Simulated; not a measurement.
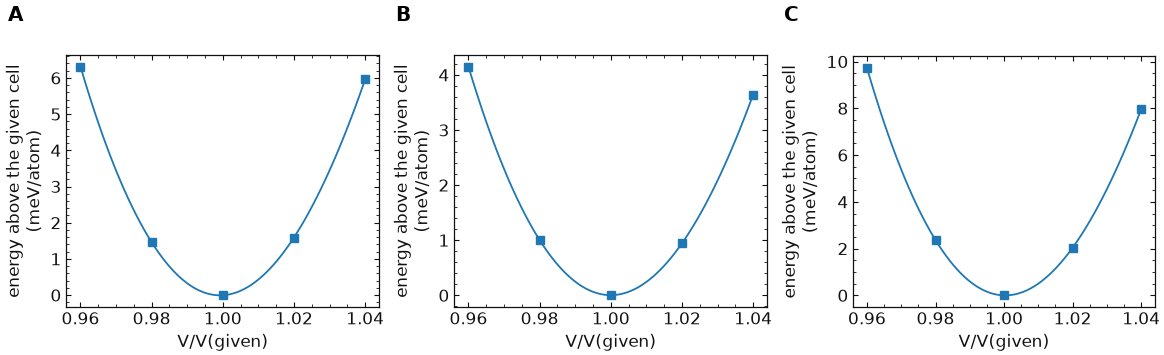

Each panel shows the energy above the given cell against V/V(given) for one of these solids: ScH₃, Fm-3m (No. 225), 6.5 Å³/atom; SrTe, P-6m2 (No. 187), 36.6 Å³/atom; ZnAg, Pm-3m (No. 221), 15.1 Å³/atom.

Method: plane-wave density functional theory, PAW datasets, Gaussian smearing 0.05 eV: equation of state, the given cell scaled in volume with shape and atoms relaxed at each volume (as far as symmetry leaves them free); third-order Birch-Murnaghan fit. Level: PBEsol, no spin polarisation.

### Match the panels to the solids.

A is SrTe (energy above the given cell from 0.00 meV/atom to 6.31 meV/atom, V0 36.6 Å³/atom, B0 33.6 GPa); B is ScH₃ (energy above the given cell from 0.00 meV/atom to 4.15 meV/atom, V0 6.513 Å³/atom, B0 119 GPa); C is ZnAg (energy above the given cell from 0.00 meV/atom to 9.73 meV/atom, V0 15.15 Å³/atom, B0 116 GPa).

Wall time of the runs, where recorded: PBEsol single point (11 runs, 2 to 4 atoms), 0.26 to 12 s each; PBEsol fixed-volume relaxation (4 runs, 2 atoms), 7.8 to 11 s each. They ran on 4 threads (processor not recorded). Each time covers all that its run computed. The program was a development build.
